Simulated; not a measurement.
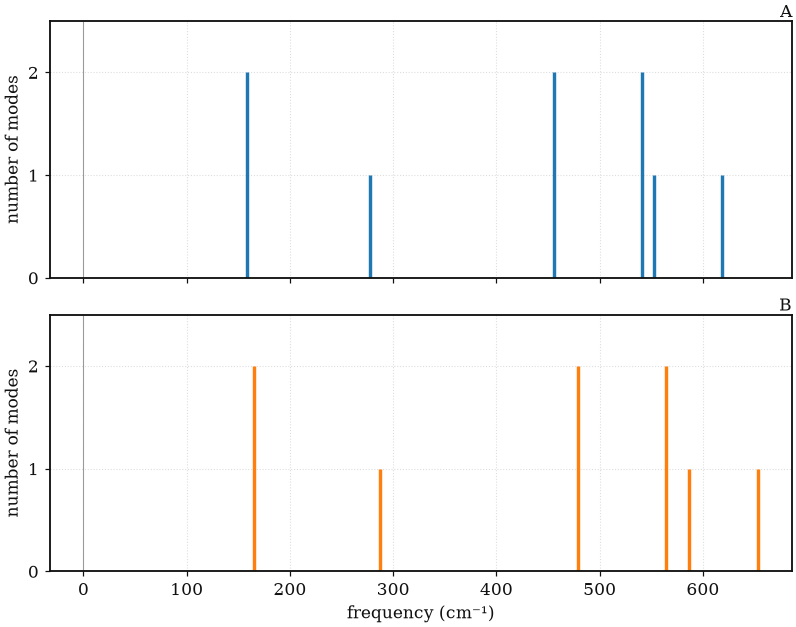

The figure compares two calculations of the zone-centre optical phonon frequencies (the three acoustic modes are left out). The first is for TaN, space group P6_3/mmc (No. 194).

Structure:
```xyz
4
Lattice="2.8189 0.0000 0.0000 -1.4095 2.4412 0.0000 0.0000 0.0000 5.7324" Properties=species:S:1:pos:R:3 pbc="T T T"
Ta    0.0000    0.0000    0.0000
Ta    0.0000    0.0000    2.8662
N     0.0000    1.6275    1.4331
N     1.4095    0.8137    4.2993
```

Computed with an electronic-structure code: harmonic phonon frequencies at the zone centre with atoms at rest in the given cell, without the long-range term of polar modes, the three translations left out, imaginary frequencies are negative; plane waves with PAW datasets, Γ-centred k mesh. Level: LDA, no spin polarisation.

- wave cutoff: 420 eV
- k mesh: 18×18×8
- occupations: Fermi–Dirac
- smearing width: 0.15 eV
- pressure: 22 GPa
- phonon method: linear response

In the second, the cell is expanded by 2.5 % in volume, to 10.11 Å³/atom, with shape and atoms relaxed (pressure 11 GPa against 22).

Q: Which of A and B is the second calculation, and what did the change do?

A: A. The highest mode falls from 653.7 to 618.1 cm⁻¹ (−5.4 %) and the lowest optical mode falls from 165.1 to 158.4 cm⁻¹ (−4.1 %). The shift of the highest mode amounts to a Grüneisen parameter of 2.23.

For both, limits of the calculation: metal sensitive to the k mesh.

Cost: of two timed runs behind this (LDA phonon), the shorter needed 8.7 min of wall time and the longer 9.4 min, on one thread of Intel Xeon at 2.5 GHz (Skylake/Cascade Lake). Launch command: `dft run input.yaml --threads 1 --pin off --max-ram 3072MiB --backend cpu --events-out ev --progress --plain --runs-dir out`. The hosts were shared, and the program was a development build.
